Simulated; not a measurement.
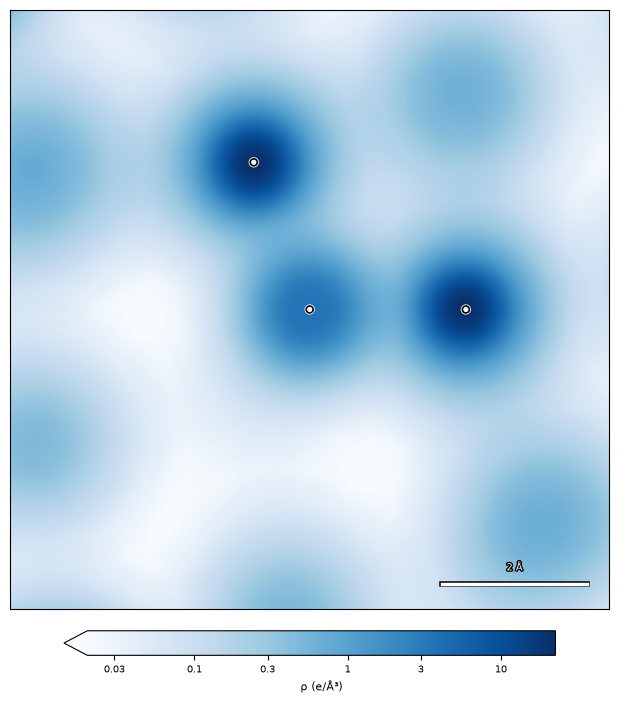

A point defect in GeSb4Te7, in a 48-site supercell (relaxed): valence pseudo-density, on a plane through the defect site (centre) and two of its neighbours; periodic copies of the defect may show near the edges. Circles mark nuclei.

Host space group P-3m1; k mesh 3×3×1, Gaussian smearing of 0.05 eV; spin-polarised. The host cell comes from a database of computed structures, not from a measurement. Periodic copies of the defect are only 8.6 Å apart, so its states may overlap. The defect started at one place with small seeded moments; other sites and spin states weren't tried.

The calculation used an electronic-structure code, DFT PBE, scalar-relativistic, plane waves, PAW.

**Which defect is it: N on a tellurium site, a tellurium vacancy or an antimony vacancy?**

N on a tellurium site: the site holds an atom whose density differs from that of its host twins. Counted by group (filled d shells left out), the cell holds 1 valence electron fewer than the perfect one, and no moment. The electron count is odd, yet no moment remains: both spins share partly filled bands (by smearing, or filled at some k-points only), which isn't shown to be the ground state.

Run times: 7.9 min (neutral defect) and 32 s (perfect supercell), on 8 threads of Arm Neoverse V1, on a shared host.
